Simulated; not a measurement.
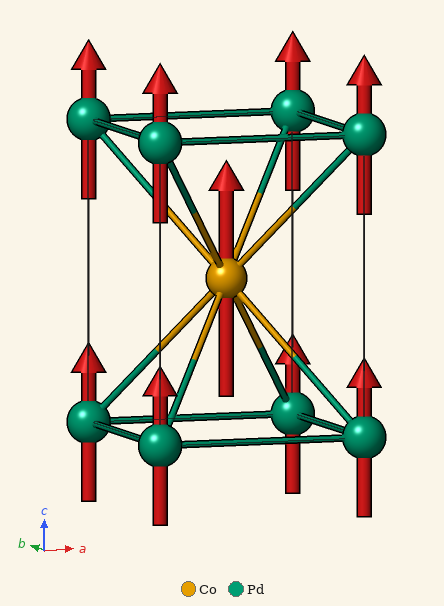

This ball-and-stick model is shown slightly off an axis. The simulation cell is drawn as a box. Arrows are the site magnetic moments above 0.25 μB; longer means larger, and red and blue are up and down (without spin-orbit coupling the axis itself is arbitrary).

This is the state reached for CoPd. All computed values are from the program, DFT PBE, scalar-relativistic, plane waves, PAW. Settings: plane-wave cutoff 420 eV, a 16×16×12 mesh of k-points, Gaussian smearing of 0.1 eV, collinear spins.

Read the magnetic state from the picture.

Ferromagnetic (within this cell). Site moments: 1 Co +2.0 μB and 1 Pd +0.4 μB. The net spin moment of the whole cell is 2.3 μB.

The model was built from a structure listed in the Materials Project, with elements exchanged, so it need not be a known form of the compound. The picture shows the end point of a geometry optimisation with the program, DFT PBE, scalar-relativistic, plane waves, PAW.

Run time: the PBE cell relaxation behind this (2 atoms in its input) needed 93 s (wall time) on one thread (processor not recorded). The program was a development build.
